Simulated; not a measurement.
# Run report: BiSe2, band-structure calculation (part 2 of 2)

Continued. System: BiSe2 (C2/m, 12 atoms in the cell). Method: DFT, r2SCAN+rVV10, plane waves, PAW, no spin polarisation; cutoff 500 eV, 8×8×4 k-mesh, Fermi–Dirac smearing of 0.03 eV. The structure derives from a Materials Project entry. The geometry comes from this level: r2scan-rvv10.

Geometry of the input (Å; fractional positions):
```
8.3774  -2.0812  0.0361
8.3774  2.0812  0.0361
-7.3990  0.0000  9.5399
Bi 0.6990  0.6990  0.0949
Bi 0.3010  0.3010  0.9051
Bi 0.3898  0.3898  0.6059
Bi 0.6102  0.6102  0.3941
Se 0.0366  0.0366  0.9411
Se 0.9634  0.9634  0.0589
Se 0.9151  0.9151  0.4566
Se 0.0849  0.0849  0.5434
Se 0.6549  0.6549  0.8368
Se 0.3451  0.3451  0.1632
Se 0.2103  0.2103  0.3441
Se 0.7897  0.7897  0.6559
```

**Output, continued**
```
  k-point 2: bands = ["-40.1405", "-40.0550", "-40.0481", "-40.0369", "-40.0199", "-40.0149", "-40.0063", "-39.9257", "-39.9113", "-39.9081", "-39.8893", "-39.8820", "-39.8636", "-39.8620", "-39.8611", "-39.8594", "-39.7249", "-39.7230", "-39.7225", "-39.7205", "-39.4110", "-39.4109", "-39.4008", "-39.4007", "-39.3897", "-39.3895", "-39.3849", "-39.3846", "-39.3822", "-39.3820", "-39.3800", "-39.3799", "-39.3353", "-39.3350", "-39.3328", "-39.3327", "-39.3284", "-39.3281", "-39.3255", "-39.3254", "-15.2407", "-15.2357", "-15.2265", "-15.2252", "-15.2233", "-15.2195", "-15.2132", "-15.2088", "-15.2020", "-15.2019", "-15.2015", "-15.2001", "-15.1995", "-15.1943", "-15.1939", "-15.1917", "-15.1817", "-15.1784", "-15.1730", "-15.1673", "-6.6470", "-6.4770", "-5.2906", "-5.2765", "-4.3714", "-4.1865", "-4.0028", "-3.9747", "-1.5699", "-1.4857", "-0.8343", "-0.7280", "3.3731", "3.6062", "4.3670", "4.4702", "5.3598", "5.3612", "5.8718", "5.8940", "6.0164", "6.0507", "6.1607", "6.4048", "6.7440", "6.9280", "7.0461", "7.1706", "7.1736", "7.3890", "7.4270", "7.5910", "8.2344", "8.3245", "10.0642", "10.1718", "10.5491", "10.7602", "10.8499", "10.8839", "11.1099"]
  k-point 77: bands = ["-40.1405", "-40.0550", "-40.0481", "-40.0369", "-40.0199", "-40.0149", "-40.0063", "-39.9257", "-39.9113", "-39.9081", "-39.8893", "-39.8820", "-39.8636", "-39.8620", "-39.8611", "-39.8594", "-39.7249", "-39.7230", "-39.7225", "-39.7205", "-39.4110", "-39.4109", "-39.4008", "-39.4007", "-39.3897", "-39.3895", "-39.3849", "-39.3846", "-39.3822", "-39.3820", "-39.3800", "-39.3799", "-39.3353", "-39.3350", "-39.3328", "-39.3327", "-39.3284", "-39.3281", "-39.3255", "-39.3254", "-15.2408", "-15.2357", "-15.2267", "-15.2250", "-15.2238", "-15.2192", "-15.2132", "-15.2087", "-15.2022", "-15.2019", "-15.2016", "-15.2003", "-15.1994", "-15.1944", "-15.1939", "-15.1912", "-15.1818", "-15.1784", "-15.1729", "-15.1673", "-6.4634", "-6.3107", "-5.7857", "-5.7818", "-4.1886", "-4.1836", "-3.3127", "-3.2223", "-2.3234", "-2.2680", "-0.6035", "-0.5773", "3.9310", "4.2716", "4.3970", "4.4939", "4.9495", "5.0265", "5.0657", "5.1831", "6.2068", "6.2891", "6.6754", "6.7457", "6.7733", "6.8000", "7.1726", "7.1777", "7.2864", "7.3105", "7.3258", "7.5012", "8.0189", "8.0711", "10.0470", "10.1817", "10.3997", "10.6227", "11.1733", "11.1997", "11.2791"]
```

**File rho_z.tsv**
```
# z_ang	rho[e/angstrom^3]
# format = dft-planar-average/11
# lattice	8.377370677	-2.081209049	0.036091387
# lattice	8.377370677	2.081209049	0.036091387
# lattice	-7.398984651	0.000000000	9.539897895
# sites	12
# site	83	11.010207176	0.000000000	0.955339510
# site	83	-1.654450474	0.000000000	8.656741160
# site	83	2.048421455	0.000000000	5.808325168
# site	83	7.307335248	0.000000000	3.803755501
# site	34	-6.350420281	0.000000000	8.980484807
# site	34	15.706176983	0.000000000	0.631595862
# site	34	11.954280045	0.000000000	4.421641683
# site	34	-2.598523342	0.000000000	5.190438986
# site	34	4.782103133	0.000000000	8.029999377
# site	34	4.573653569	0.000000000	1.582081292
# site	34	0.977461796	0.000000000	3.298070712
# site	34	8.378294906	0.000000000	6.314009957
0.000000	3.610487e-1
0.149048	3.976146e-1
0.298096	5.073133e-1
0.447144	6.707543e-1
0.596192	8.275167e-1
0.745240	9.022432e-1
0.894288	8.675942e-1
1.043336	7.687011e-1
1.192384	6.727171e-1
1.341432	6.185730e-1
1.490480	6.183420e-1
1.639528	6.671056e-1
1.788576	7.300047e-1
1.937624	7.425381e-1
2.086672	6.615991e-1
2.235720	5.126636e-1
2.384768	3.602393e-1
2.533816	2.479069e-1
2.682864	1.817693e-1
2.831912	1.490599e-1
2.980960	1.371386e-1
3.130008	1.385747e-1
3.279056	1.531483e-1
3.428104	1.884300e-1
3.577152	2.567555e-1
3.726200	3.738857e-1
3.875248	5.396007e-1
4.024296	7.086423e-1
4.173344	8.075980e-1
4.322392	8.017574e-1
4.471440	7.283855e-1
4.620488	6.516946e-1
4.769536	6.084666e-1
4.918584	6.066403e-1
5.067632	6.481745e-1
5.216680	7.259291e-1
5.365728	7.999365e-1
5.514776	8.078387e-1
5.663824	7.255256e-1
5.812872	6.023326e-1
5.961920	5.169553e-1
6.110968	5.169553e-1
6.260016	6.023326e-1
6.409064	7.255256e-1
6.558112	8.078387e-1
6.707160	7.999365e-1
6.856208	7.259291e-1
7.005256	6.481745e-1
7.154304	6.066403e-1
7.303352	6.084666e-1
7.452400	6.516946e-1
7.601448	7.283855e-1
7.750496	8.017574e-1
7.899544	8.075980e-1
8.048592	7.086423e-1
8.197640	5.396007e-1
8.346688	3.738857e-1
8.495736	2.567555e-1
8.644784	1.884300e-1
8.793832	1.531483e-1
8.942880	1.385747e-1
9.091928	1.371386e-1
9.240976	1.490599e-1
9.390024	1.817693e-1
9.539072	2.479069e-1
9.688120	3.602393e-1
9.837168	5.126636e-1
9.986216	6.615991e-1
10.135264	7.425381e-1
10.284312	7.300047e-1
10.433360	6.671056e-1
10.582408	6.183420e-1
10.731456	6.185730e-1
10.880504	6.727171e-1
11.029552	7.687011e-1
11.178600	8.675942e-1
11.327648	9.022432e-1
11.476696	8.275167e-1
11.625744	6.707543e-1
11.774792	5.073133e-1
11.923840	3.976146e-1
```

**File v_z.tsv**
```
# z_ang	v_es[eV]	v_tot[eV]
# format = dft-planar-average/11
# xc	r2scan
# density_cutoff_ev	2500
# datasets	Bi=:simpson_from_first_knot:soft:shift=0	Se=:simpson_from_first_knot:soft:shift=0
# lattice	8.377370677	-2.081209049	0.036091387
# lattice	8.377370677	2.081209049	0.036091387
# lattice	-7.398984651	0.000000000	9.539897895
# sites	12
# site	83	11.010207176	0.000000000	0.955339510
# site	83	-1.654450474	0.000000000	8.656741160
# site	83	2.048421455	0.000000000	5.808325168
# site	83	7.307335248	0.000000000	3.803755501
# site	34	-6.350420281	0.000000000	8.980484807
# site	34	15.706176983	0.000000000	0.631595862
# site	34	11.954280045	0.000000000	4.421641683
# site	34	-2.598523342	0.000000000	5.190438986
# site	34	4.782103133	0.000000000	8.029999377
# site	34	4.573653569	0.000000000	1.582081292
# site	34	0.977461796	0.000000000	3.298070712
# site	34	8.378294906	0.000000000	6.314009957
0.000000	5.355125e0	-5.280887e0
0.149048	5.292382e0	-5.363576e0
0.298096	5.074721e0	-5.697544e0
0.447144	4.660897e0	-6.268936e0
0.596192	4.060010e0	-6.982538e0
0.745240	3.353162e0	-7.761517e0
0.894288	2.662478e0	-8.488772e0
1.043336	2.147232e0	-8.980453e0
1.192384	1.962426e0	-9.073712e0
1.341432	2.191041e0	-8.710411e0
1.490480	2.852557e0	-7.916605e0
1.639528	3.909907e0	-6.642646e0
1.788576	5.224292e0	-5.019897e0
1.937624	6.549586e0	-3.365052e0
2.086672	7.663607e0	-1.816538e0
2.235720	8.500460e0	-5.261438e-1
2.384768	9.103866e0	4.845006e-1
2.533816	9.541322e0	1.257753e0
2.682864	9.873356e0	1.864503e0
2.831912	1.013807e1	2.267154e0
2.980960	1.028888e1	2.430409e0
3.130008	1.024242e1	2.297907e0
3.279056	9.989238e0	1.891990e0
3.428104	9.597916e0	1.313136e0
3.577152	9.110705e0	5.735792e-1
3.726200	8.475386e0	-3.715686e-1
3.875248	7.627622e0	-1.624512e0
4.024296	6.585947e0	-3.076554e0
4.173344	5.448606e0	-4.584554e0
4.322392	4.304960e0	-6.039506e0
4.471440	3.254506e0	-7.350923e0
4.620488	2.455440e0	-8.370690e0
4.769536	2.042911e0	-8.980236e0
4.918584	2.070443e0	-9.064243e0
5.067632	2.518101e0	-8.669771e0
5.216680	3.271114e0	-7.921609e0
5.365728	4.087174e0	-7.050768e0
5.514776	4.743999e0	-6.292850e0
5.663824	5.206088e0	-5.687548e0
5.812872	5.503480e0	-5.277297e0
5.961920	5.646695e0	-5.043284e0
6.110968	5.646695e0	-5.043284e0
6.260016	5.503480e0	-5.277297e0
6.409064	5.206088e0	-5.687548e0
6.558112	4.743999e0	-6.292850e0
6.707160	4.087174e0	-7.050768e0
6.856208	3.271114e0	-7.921609e0
7.005256	2.518101e0	-8.669771e0
7.154304	2.070443e0	-9.064243e0
7.303352	2.042911e0	-8.980236e0
7.452400	2.455440e0	-8.370690e0
7.601448	3.254506e0	-7.350923e0
7.750496	4.304960e0	-6.039506e0
7.899544	5.448606e0	-4.584554e0
8.048592	6.585947e0	-3.076554e0
8.197640	7.627622e0	-1.624512e0
8.346688	8.475386e0	-3.715686e-1
8.495736	9.110705e0	5.735792e-1
8.644784	9.597916e0	1.313136e0
8.793832	9.989238e0	1.891990e0
8.942880	1.024242e1	2.297907e0
9.091928	1.028888e1	2.430409e0
9.240976	1.013807e1	2.267154e0
9.390024	9.873356e0	1.864503e0
9.539072	9.541322e0	1.257753e0
9.688120	9.103866e0	4.845006e-1
9.837168	8.500460e0	-5.261438e-1
9.986216	7.663607e0	-1.816538e0
10.135264	6.549586e0	-3.365052e0
10.284312	5.224292e0	-5.019897e0
10.433360	3.909907e0	-6.642646e0
10.582408	2.852557e0	-7.916605e0
10.731456	2.191041e0	-8.710411e0
10.880504	1.962426e0	-9.073712e0
11.029552	2.147232e0	-8.980453e0
11.178600	2.662478e0	-8.488772e0
11.327648	3.353162e0	-7.761517e0
11.476696	4.060010e0	-6.982538e0
11.625744	4.660897e0	-6.268936e0
11.774792	5.074721e0	-5.697544e0
11.923840	5.292382e0	-5.363576e0
```

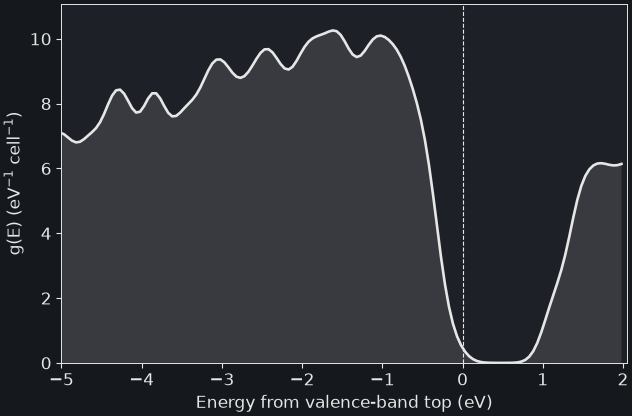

**Figure 1.** Density of states (the curve is built from the levels of the k mesh with Gaussians 0.3 eV wide, which also blur the band edges), with energies from the valence-band top. There is a gap of 0.98 eV on the k-point mesh. The curves stop near 1.5 eV above the Fermi level, where the computed bands end. Small ripples come from the finite k-point mesh.

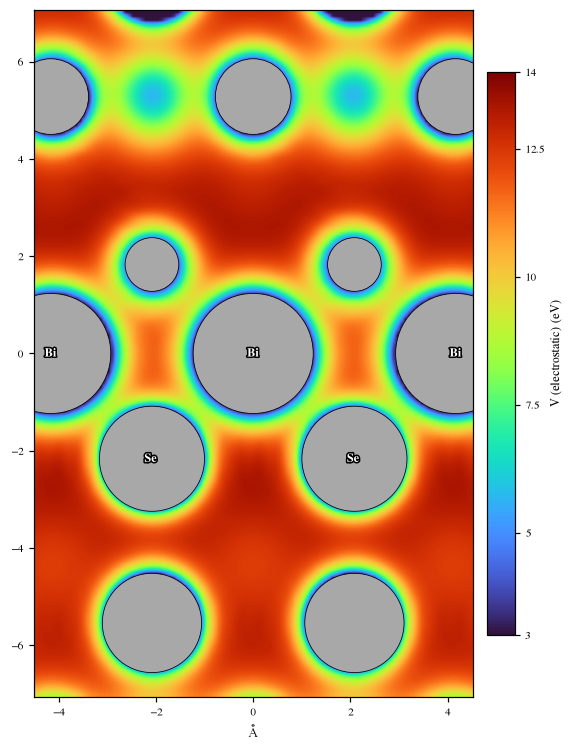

**Figure 2.** Electrostatic potential (local pseudopotential plus Hartree) felt by an electron on the (101̄) plane of the conventional cell. Grey discs, where drawn, cover atomic cores. Outside the cores the potential energy rises away from the atoms and is highest about 2.1 Å from the nearest atoms; outside the discs it spans about 10 eV, and its zero is arbitrary. The fields are those of the smooth PAW valence density.

**Key numbers**

| quantity | value |
| --- | --- |
| outcome | converged |
| space group (tolerance 0.01 Å) | C2/m (12) |
| electrons treated | 188 |
| free energy | −93449.6796 eV |
| Fermi energy | 9.112 eV |
| band gap | 0.98 eV |
| pressure | 0.00 GPa |
| largest force (length of the vector) | 0.005 eV/Å |
| hardware | 4 threads of INTEL XEON PLATINUM @ 2.10GHz (Emerald Rapids), 24 GiB of memory available, shared host |
| wall time | 75 s (CPU time 4.9 min) |
| peak memory | 3.5 GiB |

**Remarks**

Spin–orbit coupling is left out, which matters for Bi.
